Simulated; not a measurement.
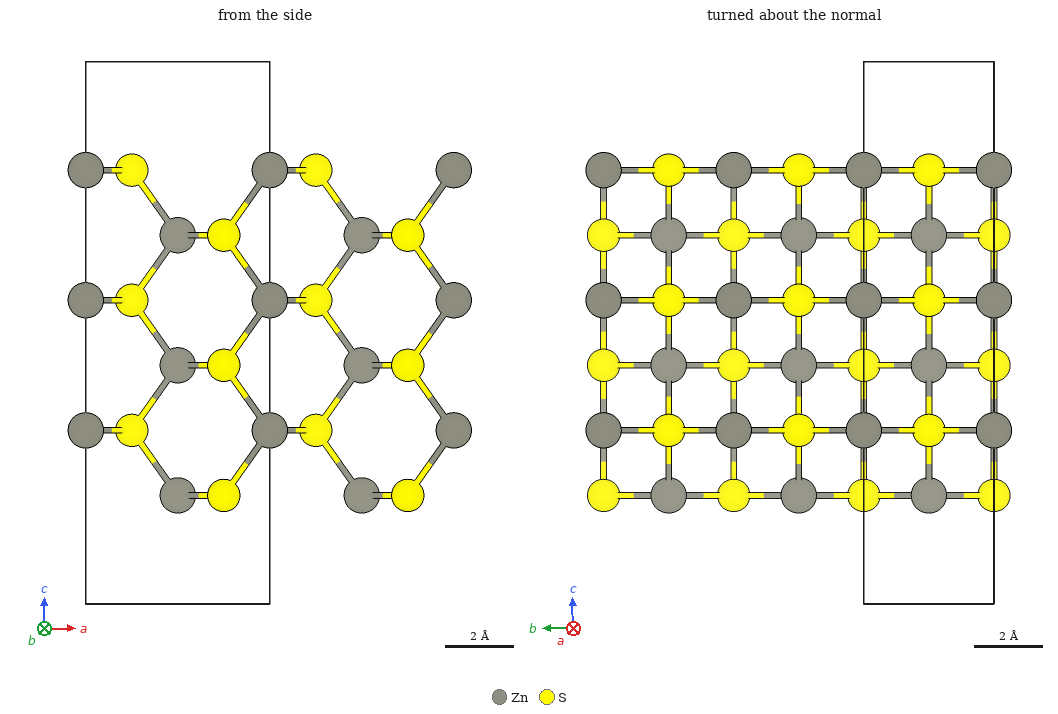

A ball-and-stick picture of a periodic slab, seen from the side and turned about the normal. The surface normal points up in side views; the box is the simulation cell. 2×3 cells are drawn in the plane, with atoms at the edges repeated.

The cell holds 6 Zn, 6 S.

With which atoms do the two faces end?

The top face ends in S and Zn, the bottom face in S and Zn. The two faces are alike.

Estimate the thickness.

About 10 Å from the lowest to the highest atom, with about 6 Å of vacuum to the next image.

Go down through the slab and list the planes.

Six planes: ZnS / ZnS / ZnS / ZnS / ZnS / ZnS.

The structure comes from a structure as deposited in the Crystallography Open Database. The crystal was then opened or pressed together across a cut. The program was used for an electronic-structure calculation on it.

At this level of theory the run's own cell isn't at rest (forces up to 1.6 eV/Å), so its distances can differ from those at equilibrium, the more so the softer the solid.

The PBE single point behind this (12 atoms in its input) took 35 s (wall time) on 2 threads of Arm Neoverse V2, with a peak memory of 0.75 GiB. Command: `dft run input.yaml --threads 2 --pin off --max-ram 5120MiB --backend cpu --events-out ev --progress --plain --runs-dir out`. The host was shared with other jobs. The program was a development build.
